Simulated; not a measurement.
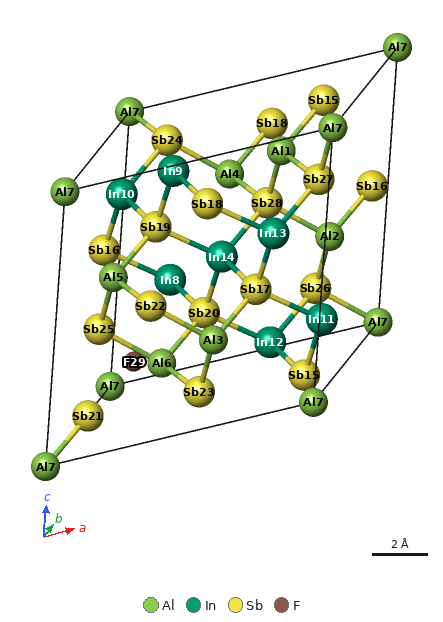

The structure as given in the input (ball-and-stick view of the cell of the calculation, seen slightly off an axis; atoms are numbered from 1 in the order of the input). An atom can appear more than once, as a periodic image.

## Run report: Al7In7Sb14F, geometry relaxation (part 1 of 4)

- system: Al7In7Sb14F (defect cell, 29 atoms in the cell)
- method: DFT PBE, scalar-relativistic, plane waves, PAW, spin-polarised

The structure derives from a Materials Project entry. It belongs to a series of runs on one base structure; here: F interstitial, charge +0, atoms relaxed at the host's cell. Figures and captions count atoms from 1; the log counts them from 0 in places.

Output
```
Engine: dft, aarch64-unknown-linux-gnu
Pseudopotentials: kind: paw
Pseudopotential: Al, paw, valence charge 3, recommended cutoff 420 eV (normal), Al.paw
Pseudopotential: In, paw, valence charge 13, recommended cutoff 420 eV (normal), In.paw
Pseudopotential: Sb, paw, valence charge 15, recommended cutoff 420 eV (normal), Sb.paw
Pseudopotential: F, paw, valence charge 7, recommended cutoff 420 eV (normal), F.paw
Functional definition: PBE
  parameter kappa = 0.804
  parameter beta = 0.06672455060314922
  exchange = pbe_x(kappa = kappa, mu = beta*pi^2/3)
  correlation = pbe_c(beta = beta)
Crystal: 29 atoms, lattice volume = 928.872 Å³
Basis set: ecut = 420 eV, 18097 PW (Γ), exchange–correlation on 144×144×144 points (8 copies of the dense FFT grid, shifted against one another)
Bands: 199, of which v1, the nominal top of the filled ones, is band 165 counted from 1 (164 counted from 0)
Symmetry: 3 space group operations
Space group: R3 (ITA 146), of the structure as read, at distance tolerance 9.8e-5 Å
Magnetic group: BNS 146.10 (UNI 1240), of the structure as read, at distance tolerance 9.8e-5 Å
k-points: 2 of 8 (time reversal used)
Non-local potential: Al, projectors of the file, l = 0: 2, l = 1: 2, l = 2: 1
Non-local potential: In, projectors of the file, l = 0: 2, l = 1: 2, l = 2: 2, l = 3: 2
Non-local potential: Sb, projectors of the file, l = 0: 2, l = 1: 2, l = 2: 2, l = 3: 2
Non-local potential: F, projectors of the file, l = 0: 2, l = 1: 2, l = 2: 1
PAW form: soft (Blöchl's): semilocal exchange-correlation on the pseudo side does not see the compensation charge
PAW one-centre angular grid: Al, 110 points (default); XC on 64 Gauss nodes
PAW one-centre angular grid: In, 590 points (default); XC on 64 Gauss nodes
PAW one-centre angular grid: Sb, 590 points (default); XC on 64 Gauss nodes
PAW one-centre angular grid: F, 110 points (default); XC on 64 Gauss nodes
Initial density: superposition of atomic densities (chi_scale 0.1, normalization cell, long waves kept (reshape's long-wave potential 0.90 eV rms))
Starting moments: Σ|m| = 1.001 μB on 11 of 29 sites
Initial wavefunctions: pseudopotential atomic-orbital guess
Functional: x = pbe(κ = 0.804, μ = 0.2195149727645171), c = pbe(β = 0.06672455060314922)
SCF iter   1: F=—  HF=-134596.185801 eV  |F-HF|=—  |Δ(HF+E_count)|=         —  Δρ=7.80e-2 (↑7.80e-2 ↓7.59e-2)  dr2=4.52e2  dr2_m=5.14e-2  M=0.208 μB ∫|m|=0.217 μB  β_m=0.30  ethr=3.10e-3  ⟨swp⟩=6.2  Hψ=3160  notcnv=0  defer=41
preconditioner: auto → Kerker (q_TF=auto, 2.295 Å⁻¹)  [metal: Δε(μ)=0.012 eV  Ē_g=11.071 eV  σ=0.020 eV  W_gap=0.31  n_scr=196 (ndim 8)  ℏωp=16.7 eV  f_vac=0.001  D(μ)=31.92/eV (n_scr^D=244)]
spin=Collinear: Kerker preconditioning applied to the charge; magnetization (m = ρ↑ − ρ↓) channel mixes plain (no charge-response kernel on spin).
SCF iter   2: F=—  HF=-134546.793544 eV  |F-HF|=—  |Δ(HF+E_count)|=    4.94e1  Δρ=2.42e-2 (↑2.33e-2 ↓2.42e-2)  dr2=2.47e1  dr2_m=2.33e-2  M=0.222 μB ∫|m|=0.232 μB  β_m=0.30  ethr=3.10e-3  ⟨swp⟩=10.2  Hψ=3784  notcnv=0  defer=116
SCF iter   3: F=—  HF=-134544.164365 eV  |F-HF|=—  |Δ(HF+E_count)|=    2.63e0  Δρ=1.12e-2 (↑1.12e-2 ↓1.11e-2)  dr2=1.45e1  dr2_m=1.00e-2  M=0.234 μB ∫|m|=0.240 μB  β_m=0.30  ethr=3.10e-3  ⟨swp⟩=2.2  Hψ=1138  notcnv=0  defer=113
SCF iter   4: F=—  HF=-134543.030249 eV  |F-HF|=—  |Δ(HF+E_count)|=    1.13e0  Δρ=2.25e-2 (↑1.54e-2 ↓2.25e-2)  dr2=2.38e1  dr2_m=1.27e-1  M=0.536 μB ∫|m|=0.544 μB  β_m=0.30  ethr=3.10e-3  ⟨swp⟩=5.0  Hψ=1325  notcnv=0  defer=116
SCF iter   5: F=—  HF=-134541.448809 eV  |F-HF|=—  |Δ(HF+E_count)|=    1.58e0  Δρ=7.64e-3 (↑5.20e-3 ↓7.64e-3)  dr2=1.64e0  dr2_m=2.19e-2  M=0.001 μB ∫|m|=0.064 μB  β_m=0.30  ethr=3.10e-3  ⟨swp⟩=4.5  Hψ=1473  notcnv=0  defer=116
SCF iter   6: F=—  HF=-134541.276816 eV  |F-HF|=—  |Δ(HF+E_count)|=   1.72e-1  Δρ=5.42e-3 (↑5.42e-3 ↓4.15e-3)  dr2=1.16e0  dr2_m=8.79e-3  M=0.004 μB ∫|m|=0.063 μB  β_m=0.30  ethr=4.99e-4  ⟨swp⟩=4.2  Hψ=1418  notcnv=0  defer=116
Mixer restart at iter 6: flushing history
spin-set hold released at iteration 6 (site moments contracting): the magnetisation degrees of freedom join the quasi-Newton model from the next iteration; the mixer history was flushed
SCF iter   7: F=—  HF=-134541.208284 eV  |F-HF|=—  |Δ(HF+E_count)|=   6.85e-2  Δρ=2.56e-3 (↑2.56e-3 ↓2.19e-3)  dr2=6.17e-1  dr2_m=5.93e-3  M=0.001 μB ∫|m|=0.044 μB  β_m=0.43  ethr=3.52e-4  ⟨swp⟩=2.0  Hψ=1192  notcnv=0  defer=116
SCF iter   8: F=—  HF=-134541.193798 eV  |F-HF|=—  |Δ(HF+E_count)|=   1.45e-2  Δρ=1.51e-3 (↑1.51e-3 ↓1.32e-3)  dr2=3.86e-1  dr2_m=1.33e-3  M=0.000 μB ∫|m|=0.025 μB  β_m=0.55  ethr=1.87e-4  ⟨swp⟩=2.8  Hψ=752  notcnv=0  defer=116
SCF iter   9: F=—  HF=-134541.173139 eV  |F-HF|=—  |Δ(HF+E_count)|=   2.07e-2  Δρ=5.65e-4 (↑5.63e-4 ↓5.65e-4)  dr2=7.90e-2  dr2_m=2.38e-4  M=-0.000 μB ∫|m|=0.007 μB  β_m=0.80  ethr=1.17e-4  ⟨swp⟩=5.0  Hψ=857  notcnv=0  defer=123
preconditioner: auto → Resta (q_TF=auto, 2.295 Å⁻¹)  ε∞=3.2  [insulator: Δε(μ)=0.089 eV  Ē_g=11.163 eV  σ=0.020 eV  W_gap=1.00  n_scr=196 (ndim 8)  ℏωp=16.7 eV  f_vac=0.052  D(μ)=0.39/eV (n_scr^D=0)  ε∞_Penn≈3.2]
spin=Collinear: Resta preconditioning applied to the charge; magnetization (m = ρ↑ − ρ↓) channel mixes plain (no charge-response kernel on spin).
SCF iter  10: F=—  HF=-134541.171160 eV  |F-HF|=—  |Δ(HF+E_count)|=   1.98e-3  Δρ=1.84e-4 (↑1.40e-4 ↓1.84e-4)  dr2=1.57e-3  dr2_m=4.92e-5  M=-0.000 μB ∫|m|=0.007 μB  β_m=0.81  ethr=2.40e-5  ⟨swp⟩=5.0  Hψ=1199  notcnv=0  defer=121
SCF iter  11: F=—  HF=-134541.172507 eV  |F-HF|=—  |Δ(HF+E_count)|=   1.35e-3  Δρ=6.19e-5 (↑6.19e-5 ↓5.83e-5)  dr2=2.36e-4  dr2_m=7.44e-6  M=0.000 μB ∫|m|=0.003 μB  β_m=0.91  ethr=4.78e-7  ⟨swp⟩=3.0  Hψ=1231  notcnv=0  defer=116
SCF iter  12: F=—  HF=-134541.172834 eV  |F-HF|=—  |Δ(HF+E_count)|=   3.27e-4  Δρ=2.53e-5 (↑2.27e-5 ↓2.53e-5)  dr2=4.08e-5  dr2_m=6.73e-8  M=-0.000 μB ∫|m|=0.001 μB  β_m=0.90  ethr=7.17e-8  ⟨swp⟩=2.0  Hψ=1056  notcnv=0  defer=116
SCF iter  13: F=-134541.172866 eV  HF=-134541.172866 eV  |F-HF|=2.11e-7  |Δ(HF+E_count)|=   3.20e-5  Δρ=7.86e-6 (↑7.86e-6 ↓6.18e-6)  dr2=3.67e-6  dr2_m=3.79e-8  M=-0.000 μB ∫|m|=0.000 μB  ethr=4.75e-9  ⟨swp⟩=26.2  Hψ=9516  notcnv=0
WARN: the starting moments were not kept: the SCF closed with an absolute magnetisation of 1.5e-4 μB, where they sum to 1.001 μB in size (11 sites). That is at most 0.1 of that sum. Measured as dr2_m measures the in/out step, that magnetisation stands 4.2e-9 eV from none, at or under the dr2_threshold of 1.6e-5 eV: it is no larger than a step whose dr2_m would equal this threshold. The system may hold no moment; this SCF shows only that its start led to no more than that. To try another start: raise the starting moments (crystal.atoms[].spin, magnetization.per_species, magnetization.initial_magnetization, or on a non-collinear deck that types none of these the spinor_matrix: blocks that start its atoms; where the total moment is fixed, keep their sum and leave initial_magnetization as it is; typed ones take the place of any that the run laid by itself, positive ones on a crystal's lanthanoids without a Hubbard term where scf.initial_density.shell_occupations: [] is typed) or, if the notice of its spin-set hold's release reads "site moments contracting" or "site moments show no strong build", lengthen the hold (scf.mixing.spin_hold: { on: { confirm: 4 } }). Each may lead to a state that holds a moment. A second SCF, from the converged charge density, with the starting moments and any scf.initial_density.shell_occupations laid on it anew, would have followed, and was not run: the deck does not ask for one (magnetization.retry_lost_moments is false, the default). To let it run, set magnetization.retry_lost_moments: true and run the deck again, where that key's refused combinations let it; where memory then withholds it, that run's warning says so.
SCF 1 converged in 13 iterations: F = -134541.172866 eV  dr2 = 3.67e-6
  greatest PAW one-centre occupation: 0.995 electrons in one spin orbital (limit 2), on the Sb atom at site 21 (counted from 0), in its partial waves of l = 2
relax step   1: F+E_penalty+E_count = -134541.17286597 eV  Δ(F+E_penalty+E_count) = +0.000e0 eV  max|allowed force component| = 3.420e-1 eV/Å  Δτ_max = 0.0000 Å  (13 SCF iters, dr2 threshold 1.56e-5 eV, accepted)
Initial density: handed on by an earlier stage of this run
Starting moments: Σ|m| = 1.001 μB on 11 of 29 sites; this step starts from the density that it was given
Initial wavefunctions: those handed on with the density
iter 1 solved again at ethr=8.77e-5 eV; its pass at ethr=3.10e-3 eV (dr2=2.88e-1 eV) is discarded
SCF iter   1: F=—  HF=-134541.202939 eV  |F-HF|=—  |Δ(HF+E_count)|=         —  Δρ=2.83e-3 (↑2.83e-3 ↓2.77e-3)  dr2=2.86e-1  dr2_m=1.09e-3  M=-0.000 μB ∫|m|=0.018 μB  β_m=0.30  ethr=8.77e-5  ⟨swp⟩=2.0  Hψ=2541  notcnv=0  defer=118
preconditioner: auto → Resta (q_TF=auto, 2.295 Å⁻¹)  ε∞=3.3  [insulator: Δε(μ)=0.197 eV  Ē_g=10.968 eV  σ=0.020 eV  W_gap=1.00  n_scr=196 (ndim 8)  ℏωp=16.7 eV  f_vac=0.056  D(μ)=0.00/eV (n_scr^D=0)  ε∞_Penn≈3.3]
spin=Collinear: Resta preconditioning applied to the charge; magnetization (m = ρ↑ − ρ↓) channel mixes plain (no charge-response kernel on spin).
SCF iter   2: F=—  HF=-134541.150004 eV  |F-HF|=—  |Δ(HF+E_count)|=   5.29e-2  Δρ=1.87e-3 (↑1.87e-3 ↓1.84e-3)  dr2=1.17e-1  dr2_m=5.65e-4  M=0.000 μB ∫|m|=0.014 μB  β_m=0.55  ethr=8.70e-5  ⟨swp⟩=2.0  Hψ=1076  notcnv=0  defer=118
SCF iter   3: F=—  HF=-134541.118906 eV  |F-HF|=—  |Δ(HF+E_count)|=   3.11e-2  Δρ=7.75e-4 (↑7.75e-4 ↓7.69e-4)  dr2=1.98e-2  dr2_m=2.90e-5  M=0.000 μB ∫|m|=0.005 μB  β_m=0.51  ethr=3.56e-5  ⟨swp⟩=3.0  Hψ=1090  notcnv=0  defer=118
SCF iter   4: F=—  HF=-134541.115870 eV  |F-HF|=—  |Δ(HF+E_count)|=   3.04e-3  Δρ=2.43e-4 (↑2.37e-4 ↓2.43e-4)  dr2=2.11e-3  dr2_m=2.67e-6  M=0.000 μB ∫|m|=0.003 μB  β_m=0.62  ethr=6.03e-6  ⟨swp⟩=2.0  Hψ=1068  notcnv=0  defer=118
SCF iter   5: F=—  HF=-134541.116347 eV  |F-HF|=—  |Δ(HF+E_count)|=   4.76e-4  Δρ=6.02e-5 (↑6.02e-5 ↓5.99e-5)  dr2=2.12e-4  dr2_m=5.07e-8  M=0.000 μB ∫|m|=0.001 μB  β_m=0.72  ethr=6.40e-7  ⟨swp⟩=2.0  Hψ=1230  notcnv=0  defer=118
SCF iter   6: F=—  HF=-134541.116444 eV  |F-HF|=—  |Δ(HF+E_count)|=   9.73e-5  Δρ=2.18e-5 (↑2.13e-5 ↓2.18e-5)  dr2=2.75e-5  dr2_m=2.45e-8  M=0.000 μB ∫|m|=0.000 μB  β_m=0.81  ethr=6.44e-8  ⟨swp⟩=2.0  Hψ=1054  notcnv=0  defer=118
SCF iter   7: F=-134541.116469 eV  HF=-134541.116467 eV  |F-HF|=1.91e-6  |Δ(HF+E_count)|=   2.33e-5  Δρ=6.88e-6 (↑6.87e-6 ↓6.88e-6)  dr2=3.25e-6  dr2_m=1.15e-9  M=0.000 μB ∫|m|=0.000 μB  ethr=2.22e-9  ⟨swp⟩=18.2  Hψ=6843  notcnv=0
the starting moments were not kept: the SCF closed with an absolute magnetisation of 3.8e-5 μB, where they sum to 1.001 μB in size (11 sites). That is at most 0.1 of that sum. Measured as dr2_m measures the in/out step, that magnetisation stands 2.2e-11 eV from none, at or under the dr2_threshold of 7.3e-6 eV: it is no larger than a step whose dr2_m would equal this threshold.
SCF 2 converged in 7 iterations: F = -134541.116469 eV  dr2 = 3.25e-6
[... from here on the iterations of each SCF are left out, up to the last one ...]
relax step   2: F+E_penalty+E_count = -134541.11646932 eV  Δ(F+E_penalty+E_count) = +5.640e-2 eV  max|allowed force component| = 6.116e-1 eV/Å  Δτ_max = 0.1169 Å  (7 SCF iters, dr2 threshold 7.31e-6 eV, rejected (line search))
[... from here on the SCF iterations and repeated set-up lines of each step are left out, up to the last step ...]
SCF 3 converged in 8 iterations: F = -134541.249378 eV  dr2 = 7.06e-8
relax step   3: F+E_penalty+E_count = -134541.24937756 eV  Δ(F+E_penalty+E_count) = -7.651e-2 eV  max|allowed force component| = 6.075e-2 eV/Å  Δτ_max = 0.0566 Å  (8 SCF iters, accepted)
SCF 4 converged in 8 iterations: F = -134541.258537 eV  dr2 = 4.45e-8
relax step   4: F+E_penalty+E_count = -134541.25853695 eV  Δ(F+E_penalty+E_count) = -9.159e-3 eV  max|allowed force component| = 4.006e-2 eV/Å  Δτ_max = 0.0856 Å  (8 SCF iters, accepted)
SCF 5 converged in 8 iterations: F = -134541.264880 eV  dr2 = 5.76e-8
relax step   5: F+E_penalty+E_count = -134541.26488007 eV  Δ(F+E_penalty+E_count) = -6.343e-3 eV  max|allowed force component| = 4.246e-2 eV/Å  Δτ_max = 0.0948 Å  (8 SCF iters, accepted)
SCF 6 converged in 10 iterations: F = -134541.277795 eV  dr2 = 2.45e-9
relax step   6: F+E_penalty+E_count = -134541.27779457 eV  Δ(F+E_penalty+E_count) = -1.291e-2 eV  max|allowed force component| = 6.807e-2 eV/Å  Δτ_max = 0.1477 Å  (10 SCF iters, dr2 threshold 7.84e-7 eV, accepted)
SCF 7 converged in 7 iterations: F = -134541.321256 eV  dr2 = 1.94e-6
relax step   7: F+E_penalty+E_count = -134541.32125623 eV  Δ(F+E_penalty+E_count) = -4.346e-2 eV  max|allowed force component| = 1.933e-1 eV/Å  Δτ_max = 0.1965 Å  (7 SCF iters, dr2 threshold 4.63e-6 eV, accepted)
SCF 8 converged in 6 iterations: F = -134541.398934 eV  dr2 = 1.48e-5
relax step   8: F+E_penalty+E_count = -134541.39893359 eV  Δ(F+E_penalty+E_count) = -7.768e-2 eV  max|allowed force component| = 3.396e-1 eV/Å  Δτ_max = 0.1951 Å  (6 SCF iters, dr2 threshold 3.74e-5 eV, accepted)
SCF 9 converged in 6 iterations: F = -134541.518349 eV  dr2 = 1.66e-5
relax step   9: F+E_penalty+E_count = -134541.51834858 eV  Δ(F+E_penalty+E_count) = -1.194e-1 eV  max|allowed force component| = 4.865e-1 eV/Å  Δτ_max = 0.1951 Å  (6 SCF iters, dr2 threshold 1.00e-4 eV, accepted)
SCF 10 converged in 6 iterations: F = -134541.672656 eV  dr2 = 1.83e-5
relax step  10: F+E_penalty+E_count = -134541.67265595 eV  Δ(F+E_penalty+E_count) = -1.543e-1 eV  max|allowed force component| = 5.862e-1 eV/Å  Δτ_max = 0.1952 Å  (6 SCF iters, dr2 threshold 1.00e-4 eV, accepted)
SCF 11 converged in 6 iterations: F = -134541.837269 eV  dr2 = 1.83e-5
relax step  11: F+E_penalty+E_count = -134541.83726874 eV  Δ(F+E_penalty+E_count) = -1.646e-1 eV  max|allowed force component| = 6.031e-1 eV/Å  Δτ_max = 0.1906 Å  (6 SCF iters, dr2 threshold 1.00e-4 eV, accepted)
SCF 12 converged in 6 iterations: F = -134541.996263 eV  dr2 = 2.01e-5
relax step  12: F+E_penalty+E_count = -134541.99626267 eV  Δ(F+E_penalty+E_count) = -1.590e-1 eV  max|allowed force component| = 5.368e-1 eV/Å  Δτ_max = 0.1952 Å  (6 SCF iters, dr2 threshold 1.00e-4 eV, accepted)
SCF 13 converged in 6 iterations: F = -134542.124941 eV  dr2 = 2.00e-5
relax step  13: F+E_penalty+E_count = -134542.12494073 eV  Δ(F+E_penalty+E_count) = -1.287e-1 eV  max|allowed force component| = 4.019e-1 eV/Å  Δτ_max = 0.1950 Å  (6 SCF iters, dr2 threshold 1.00e-4 eV, accepted)
SCF 14 converged in 6 iterations: F = -134542.212204 eV  dr2 = 2.07e-5
relax step  14: F+E_penalty+E_count = -134542.21220396 eV  Δ(F+E_penalty+E_count) = -8.726e-2 eV  max|allowed force component| = 2.126e-1 eV/Å  Δτ_max = 0.2000 Å  (6 SCF iters, dr2 threshold 9.05e-5 eV, accepted)
SCF 15 converged in 7 iterations: F = -134542.250086 eV  dr2 = 3.49e-6
relax step  15: F+E_penalty+E_count = -134542.25008638 eV  Δ(F+E_penalty+E_count) = -3.788e-2 eV  max|allowed force component| = 7.093e-2 eV/Å  Δτ_max = 0.2000 Å  (7 SCF iters, dr2 threshold 1.26e-5 eV, accepted)
SCF 16 converged in 8 iterations: F = -134542.247348 eV  dr2 = 1.58e-8
relax step  16: F+E_penalty+E_count = -134542.24734839 eV  Δ(F+E_penalty+E_count) = +2.738e-3 eV  max|allowed force component| = 9.764e-2 eV/Å  Δτ_max = 0.0413 Å  (8 SCF iters, rejected (line search))
SCF iter   1: F=—  HF=-134542.255684 eV  |F-HF|=—  |Δ(HF+E_count)|=         —  Δρ=5.02e-4 (↑5.02e-4 ↓4.66e-4)  dr2=8.39e-3  dr2_m=2.29e-5  M=-0.000 μB ∫|m|=0.001 μB  β_m=0.30  ethr=1.74e-5  ⟨swp⟩=4.0  Hψ=1448  notcnv=0  defer=110
preconditioner: auto → Resta (q_TF=auto, 2.295 Å⁻¹)  ε∞=3.3  [insulator: Δε(μ)=0.144 eV  Ē_g=11.065 eV  σ=0.020 eV  W_gap=1.00  n_scr=196 (ndim 8)  ℏωp=16.7 eV  f_vac=0.055  D(μ)=0.00/eV (n_scr^D=0)  ε∞_Penn≈3.3]
spin=Collinear: Resta preconditioning applied to the charge; magnetization (m = ρ↑ − ρ↓) channel mixes plain (no charge-response kernel on spin).
SCF iter   2: F=—  HF=-134542.254151 eV  |F-HF|=—  |Δ(HF+E_count)|=   1.53e-3  Δρ=3.31e-4 (↑3.31e-4 ↓3.06e-4)  dr2=3.19e-3  dr2_m=1.18e-5  M=0.000 μB ∫|m|=0.001 μB  β_m=0.55  ethr=2.55e-6  ⟨swp⟩=2.0  Hψ=928  notcnv=0  defer=110
SCF iter   3: F=—  HF=-134542.253262 eV  |F-HF|=—  |Δ(HF+E_count)|=   8.89e-4  Δρ=6.39e-5 (↑6.39e-5 ↓6.29e-5)  dr2=1.14e-4  dr2_m=5.00e-7  M=0.000 μB ∫|m|=0.000 μB  β_m=0.68  ethr=9.68e-7  ⟨swp⟩=2.0  Hψ=1062  notcnv=0  defer=110
SCF iter   4: F=—  HF=-134542.253274 eV  |F-HF|=—  |Δ(HF+E_count)|=   1.23e-5  Δρ=2.73e-5 (↑2.69e-5 ↓2.73e-5)  dr2=2.13e-5  dr2_m=8.49e-9  M=0.000 μB ∫|m|=0.000 μB  β_m=0.66  ethr=3.47e-8  ⟨swp⟩=2.0  Hψ=1062  notcnv=0  defer=110
SCF iter   5: F=—  HF=-134542.253635 eV  |F-HF|=—  |Δ(HF+E_count)|=   3.61e-4  Δρ=1.09e-5 (↑1.09e-5 ↓1.08e-5)  dr2=3.14e-6  dr2_m=3.69e-10  M=0.000 μB ∫|m|=0.000 μB  β_m=0.65  ethr=6.47e-9  ⟨swp⟩=3.0  Hψ=1070  notcnv=0  defer=110
SCF iter   6: F=—  HF=-134542.253635 eV  |F-HF|=—  |Δ(HF+E_count)|=   7.37e-8  Δρ=2.82e-6 (↑2.82e-6 ↓2.79e-6)  dr2=3.12e-7  dr2_m=1.93e-10  M=0.000 μB ∫|m|=0.000 μB  β_m=0.70  ethr=9.56e-10  ⟨swp⟩=2.0  Hψ=1060  notcnv=0  defer=110
SCF iter   7: F=-134542.253635 eV  HF=-134542.253635 eV  |F-HF|=4.73e-8  |Δ(HF+E_count)|=   2.24e-7  Δρ=9.84e-7 (↑9.76e-7 ↓9.84e-7)  dr2=4.63e-8  dr2_m=3.38e-11  M=0.000 μB ∫|m|=0.000 μB  ethr=3.04e-11  ⟨swp⟩=15.5  Hψ=5472  notcnv=0
the starting moments were not kept: the SCF closed with an absolute magnetisation of 5.0e-6 μB, where they sum to 1.001 μB in size (11 sites). That is at most 0.1 of that sum. Measured as dr2_m measures the in/out step, that magnetisation stands 4.5e-13 eV from none, at or under the dr2_threshold of 1.0e-7 eV: it is no larger than a step whose dr2_m would equal this threshold.
SCF 17 converged in 7 iterations: F = -134542.253635 eV  dr2 = 4.63e-8
relax step  17: F+E_penalty+E_count = -134542.25363519 eV  Δ(F+E_penalty+E_count) = -3.549e-3 eV  max|allowed force component| = 4.855e-3 eV/Å  Δτ_max = 0.0188 Å  (7 SCF iters, accepted)
```

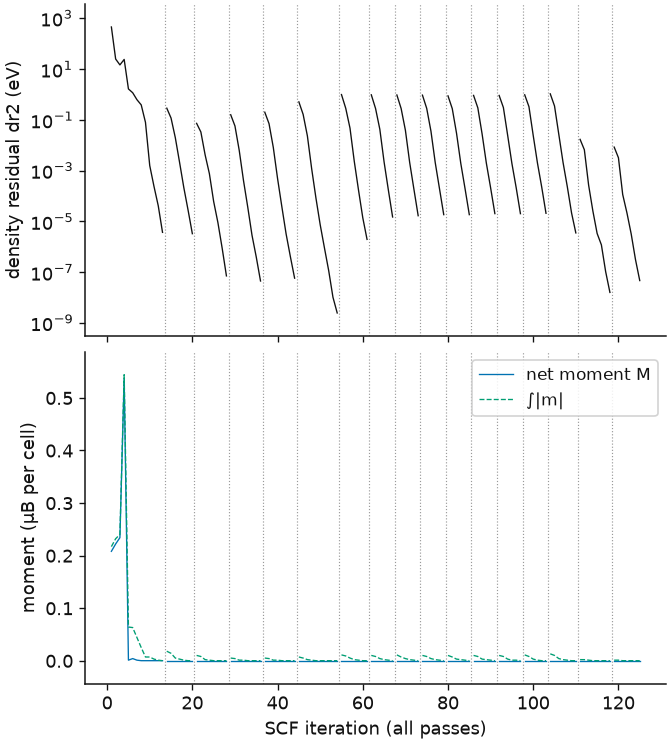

Convergence of the self-consistent field: density residual dr2 and magnetic moment against the SCF iteration. The dotted lines part the SCF passes of the relaxation: geometry steps, rejected trials and re-solves on a re-selected basis. The 17 passes take 6 to 13 iterations each, 125 in all. The net moment goes from 0.2 to 0.0 μB per cell, and ∫|m| falls to zero.

Time and hardware: the PBE relaxation behind this (29 atoms in its input) needed 13 min of wall time on 4 threads of Arm Neoverse V2, with a peak memory of 3.5 GiB. Launch command: `dft run input.yaml --threads 4 --pin off --max-ram 10240MiB --backend cpu --events-out ev --progress --plain --runs-dir out`. The machine was shared, and the program was a development build.
